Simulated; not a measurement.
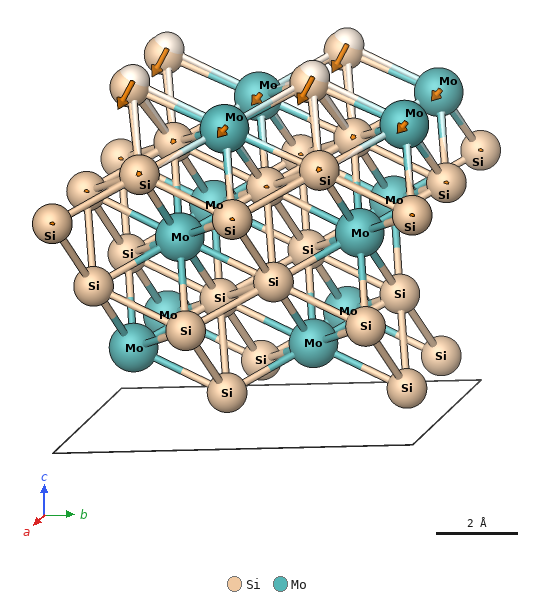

A constrained relaxation of a slab of composition Si2Mo (cut from the I4/mmm phase). The starting structure is drawn faded, the final one solid; orange arrows show the displacements, magnified 5 times.

The picture is a ball-and-stick view of the 2 × 2 repeat of the cell, outlined in the plane, without the vacuum, seen slightly off an axis.

Case: clean slab, lower half held. The slab is the (1 0 1) face of Si2Mo. 4 atoms are held fixed.

Theory: DFT PBEsol, scalar-relativistic, plane waves, PAW.

The input:
```yaml
crystal:
  lattice:
    - [3.1900701656, 0.0, 0.0]
    - [-1.5950350828, 4.223464079, 0.0]
    - [0.0, 0.0, 24.887070347]
  atoms:
    - { symbol: Si, position: [0.4298983557, 0.8597967113, 0.3415428125] }
    - { symbol: Mo, position: [0.1426273687, 0.2852547373, 0.3813107821] }
    - { symbol: Si, position: [0.8553563817, 0.7107127633, 0.4210787517] }
    - { symbol: Si, position: [0.5725257243, 0.1450514487, 0.4602320304] }
    - { symbol: Mo, position: [0.2852547373, 0.5705094747, 0.5] }
    - { symbol: Si, position: [0.9979837503, 0.9959675007, 0.5397679696] }
    - { symbol: Si, position: [0.715153093, 0.430306186, 0.5789212483] }
    - { symbol: Mo, position: [0.427882106, 0.855764212, 0.6186892179] }
    - { symbol: Si, position: [0.140611119, 0.281222238, 0.6584571875] }
basis:
  ecutwfc: 420
kpoints:
  mp_grid: { grid: [10, 7, 1] }
hamiltonian:
  xc: pbesol
scf:
  occupations: { method: gaussian, width: 0.1 }
output:
  forces: true
  eigenvalues: true
relax:
  adjacent_minimum: "off"
  f_tol: 0.03
  max_steps: 70
  constraints: [{ sites: [0, 1, 2, 3] }]
efield:
  axis: 3
  dipole_correction: true
  ramp_width: 0.04
```

Run as
```bash
dft run input.yaml --threads 4 --pin off --max-ram 10240MiB --backend cpu --events-out ev --progress --plain --runs-dir out
```

Q: Which element moves most?

A: Silicon: up to 0.17 Å, against 0.08 Å for molybdenum.

Q: Describe the change and its energy.

A: The energy falls by 0.114 eV per cell of the calculation in 3 accepted moves (4 points after the start). Largest force component left free by the constraints: 0.93 eV/Å at the start, 0.025 eV/Å at the end. 1 step only repeated the SCF at the same geometry. The atom that moves furthest is Si9 (0.17 Å at 27° to the normal (−c side)). Largest moves by element: Si 0.17 Å, Mo 0.08 Å. The cell doesn't change. Near-neighbour distances that change, for instance: Si7–Si9 2.619 → 2.501 Å, Mo8–Si9 2.599 → 2.544 Å, Mo5–Si7 2.599 → 2.623 Å, Si6–Si7 2.580 → 2.600 Å. Among the angles between lasting bonds that change: Si7–Si9–Mo8 104.6° → 109.7°, Si7–Si9–Si7 75.0° → 79.2°, Mo8–Si9–Mo8 119.8° → 122.1°. Cost: 54 s on 4 threads of Intel(R) Xeon(R) Platinum 8259CL CPU @ 2.50GHz (Skylake/Cascade Lake), on a shared host, peak memory 0.95 GiB.
